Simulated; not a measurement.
BaAlSiH: several calculations on one system

Part 1: Relaxation

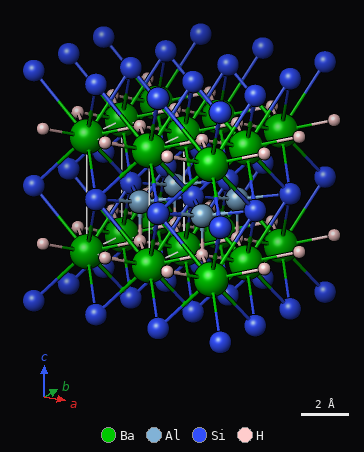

This is the input geometry for a relaxation of crystalline BaAlSiH (set up in P3m1). A ball-and-stick model of the cell of the calculation, repeated 2 × 2 × 1 with one cell outlined, seen slightly off an axis.

Case: volume × 0.94, shape and atoms relaxed.

These are results of DFT PBE, scalar-relativistic, plane waves, PAW, not measurements.

Input file:
```yaml
crystal:
  lattice:
    - [4.2580846921, 0.0, 0.0]
    - [-2.129042346, 3.6876095148, 0.0]
    - [0.0, 0.0, 5.0665269907]
  atoms:
    - { symbol: Ba, position: [0.0, 0.0, 0.0034221869] }
    - { symbol: Al, position: [0.6666666667, 0.3333333333, 0.4673334699] }
    - { symbol: Si, position: [0.3333333333, 0.6666666667, 0.5443112909] }
    - { symbol: H, position: [0.6666666667, 0.3333333333, 0.1278340523] }
basis:
  ecutwfc: 420
kpoints:
  mp_grid: { grid: [6, 6, 6] }
hamiltonian:
  xc: pbe
scf:
  occupations: { method: gaussian, width: 0.02 }
output:
  forces: true
  stress: true
  eigenvalues: true
  write_density: true
  write_potential: true
  elf: true
  volumetric_format: npy
relax:
  adjacent_minimum: "off"
  f_tol: 0.01
  max_steps: 30
  cell: { stress_tol: 0.1, fix: [volume] }
```

Command:
```bash
dft run input.yaml --threads 1 --pin off --max-ram 2560MiB --backend cpu --events-out ev --progress --plain --runs-dir out
```

Question: What does the optimiser find from here?

Answer: H4 moves most relative to the cell: 0.016 Å along −c. Largest moves by element: H 0.016 Å, Al 0.011 Å, Ba 0.007 Å, Si 0.002 Å. The drawn cell changes at constant volume: a = b 4.258 → 4.276 Å (+0.4 %), c 5.067 → 5.024 Å (−0.8 %). Some distances before and after: Ba1–Si3 3.682 → 3.665 Å, Al2–H4 1.720 → 1.733 Å, Al2–Si3 2.489 → 2.497 Å. The space group stays P3m1 (No. 156). The energy falls by 0.6 meV per atom in 3 accepted moves (5 points after the start). Largest force component: 0.072 eV/Å at the start, 0.0043 eV/Å at the end. The pressure goes from 3.53 to 3.23 GPa. The line search rejected the trial step at point 2 of the run, counted from 0. At 1 point the geometry stayed and the basis and grid were re-selected for the new cell (energy shift of less than 0.05 meV per atom at most each time). Cost: 31 s on 1 thread of Arm Neoverse V1 (shared host), peak memory 0.38 GiB.

Step by step:

```csv
step,"E − E(0), meV/atom","largest force component, eV/Å","pressure, GPa",note
0,0.00,0.0721,3.53,
1,-0.54,0.0230,3.27,
2,0.89,0.2272,3.19,rejected
3,-0.56,0.0124,3.23,
4,-0.57,0.0042,3.23,
5,-0.57,0.0043,3.23,"same geometry, new basis"
```

The end point in the same view:

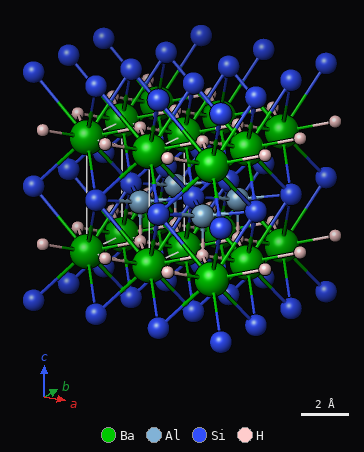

Part 2: Relaxation

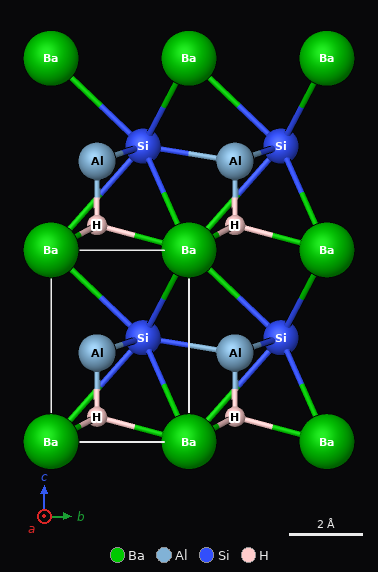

Solid BaAlSiH (set up in P3m1), before the relaxation. Style: ball-and-stick. Shown: the cell of the calculation, repeated 1 × 2 × 2 with one cell outlined, along the a axis.

Case: volume × 1.03, shape and atoms relaxed.

These are results of DFT PBE, scalar-relativistic, plane waves, PAW, not measurements.

Input file:
```yaml
crystal:
  lattice:
    - [4.3736526005, 0.0, 0.0]
    - [-2.1868263002, 3.7876942593, 0.0]
    - [0.0, 0.0, 5.2621079595]
  atoms:
    - { symbol: Ba, position: [0.0, 0.0, 0.00214495] }
    - { symbol: Al, position: [0.6666666667, 0.3333333333, 0.465534565] }
    - { symbol: Si, position: [0.3333333333, 0.6666666667, 0.5441134216] }
    - { symbol: H, position: [0.6666666667, 0.3333333333, 0.1311080634] }
basis:
  ecutwfc: 420
kpoints:
  mp_grid: { grid: [6, 6, 6] }
hamiltonian:
  xc: pbe
scf:
  occupations: { method: gaussian, width: 0.02 }
output:
  forces: true
  stress: true
  eigenvalues: true
relax:
  adjacent_minimum: "off"
  f_tol: 0.01
  max_steps: 30
  cell: { stress_tol: 0.1, fix: [volume] }
```

Run as
```bash
dft run input.yaml --threads 1 --pin off --max-ram 2560MiB --backend cpu --events-out ev --progress --plain --runs-dir out
```

**Predict the outcome.**

H4 moves most relative to the cell: 0.014 Å along +c. By element the largest moves are H 0.014 Å, Al 0.008 Å, Ba 0.006 Å. Si stays in place. The drawn cell changes at constant volume: a = b 4.374 → 4.359 Å (−0.3 %), c 5.262 → 5.298 Å (+0.7 %). Among the contacts that change: Ba1–Si3 3.809 → 3.822 Å, Al2–H4 1.760 → 1.749 Å, Al2–Si3 2.559 → 2.552 Å. The space group stays P3m1 (No. 156). After 2 accepted moves (4 points after the start) the energy has fallen by 0.4 meV per atom. The largest force component goes from 0.066 to 0.0016 eV/Å. Pressure: −1.50 GPa at the start and −1.30 GPa at the end. The line search rejected the trial step at point 2 of the run, counted from 0. The SCF was repeated once at an unchanged geometry on a basis and grid sized afresh for the cell, which shifted the energy by less than 0.05 meV per atom at most.

History of the run:

```tsv
step	E − E(0), meV/atom	largest force component, eV/Å	pressure, GPa	note
0	0.00	0.0663	-1.50	
1	-0.37	0.0233	-1.30	
2	0.16	0.1117	-1.24	rejected
3	-0.39	0.0016	-1.30	
4	-0.40	0.0016	-1.30	same geometry, new basis
```

Part 3: A change

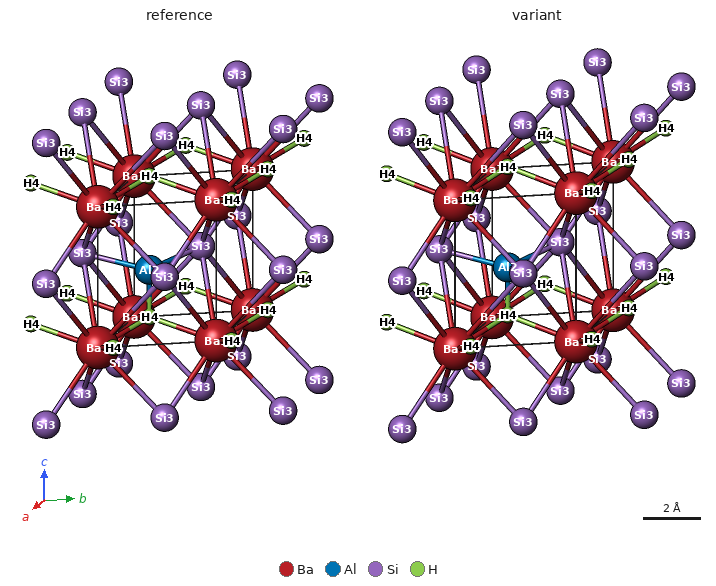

Left: crystalline BaAlSiH (set up in P3m1). Right: the same structure after one change, at the same scale. The picture is a ball-and-stick view of the cell of the calculation, seen slightly off an axis.

These are results of an electronic-structure code, DFT PBE, scalar-relativistic, plane waves, PAW, not measurements. Settings: plane-wave cutoff 420 eV; k-point mesh 6 × 6 × 6; occupations gaussian; smearing width 0.02 eV; no spin polarisation.

Q: What was changed?

A: The volume is changed by +10.0 %. The cell's shape and the atoms are relaxed at that volume.

Q: How do the computed properties respond?

A: Energy change: +26.4 meV per atom. Pressure: 0.0 GPa before, −3.7 GPa after. The volume changes by +10.0 %, with a = b 4.331 → 4.424 Å (+2.2 %), c 5.211 → 5.492 Å (+5.4 %). The atom that moves furthest relative to the cell is H4 (0.046 Å along +c). By element the largest moves are H 0.046 Å, Al 0.026 Å, Ba 0.018 Å, Si 0.002 Å. Some distances before and after: Ba–Si 3.772 → 3.935 Å, Ba–Si 3.457 → 3.573 Å, Ba–H 2.589 → 2.669 Å, Al–Si 2.534 → 2.595 Å. The space group stays P3m1 (No. 156).
